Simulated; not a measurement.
A periodic structure is given below.

```
CELL_PARAMETERS angstrom
6.39212 0.00000 0.00000
0.00000 6.39212 0.00000
0.00000 0.00000 6.48824
ATOMIC_POSITIONS crystal
Bi 0.50000 0.00000 0.00000
Bi 0.00000 0.50000 0.00000
Bi 0.00000 0.00000 0.50000
Nd 0.00000 0.00000 0.00000
Bi 0.50000 0.50000 0.50000
Nd 0.50000 0.50000 0.00000
Nd 0.50000 0.00000 0.50000
Nd 0.00000 0.50000 0.50000
```

**What would you see if this were drawn?**

Its composition is NdBi. Strictly the space group is I4/mmm (No. 139, within 0.01 Å). It is a distorted form of a face-centred cubic structure, space group Fm-3m (No. 225) within 0.25 Å: rock salt (NaCl type). Counting shared atoms by their share gives 4 Nd, 4 Bi, or 8 atoms. Each Bi is bonded to six Nd in an octahedral arrangement at 3.20 to 3.24 Å. The Nd atoms are each bonded to six Bi in an octahedral arrangement at 3.20 to 3.24 Å. The bonds build a three-dimensional framework.

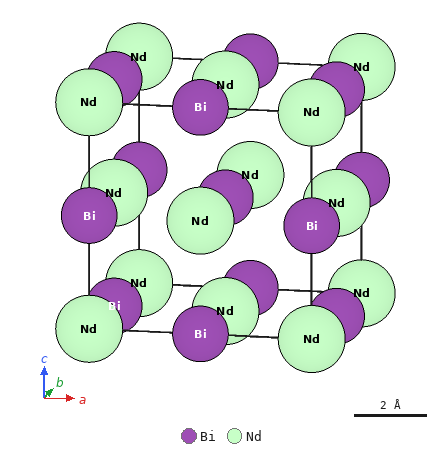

An orthographic spheres-only view of the structure, slightly off an axis. Atoms at the boundary of the drawn cell (a repeat of the simulation cell) (the box) are drawn once for each face, edge or corner they touch. Colours: neodymium light green, bismuth purple.

It goes back to a structure as deposited in the Crystallography Open Database. The cell was then strained or its atoms displaced on purpose. It went into a calculation with the program.

The run behind this (2 atoms in its input) took 2.3 min of wall time on one thread (processor not recorded). The program was a development build.
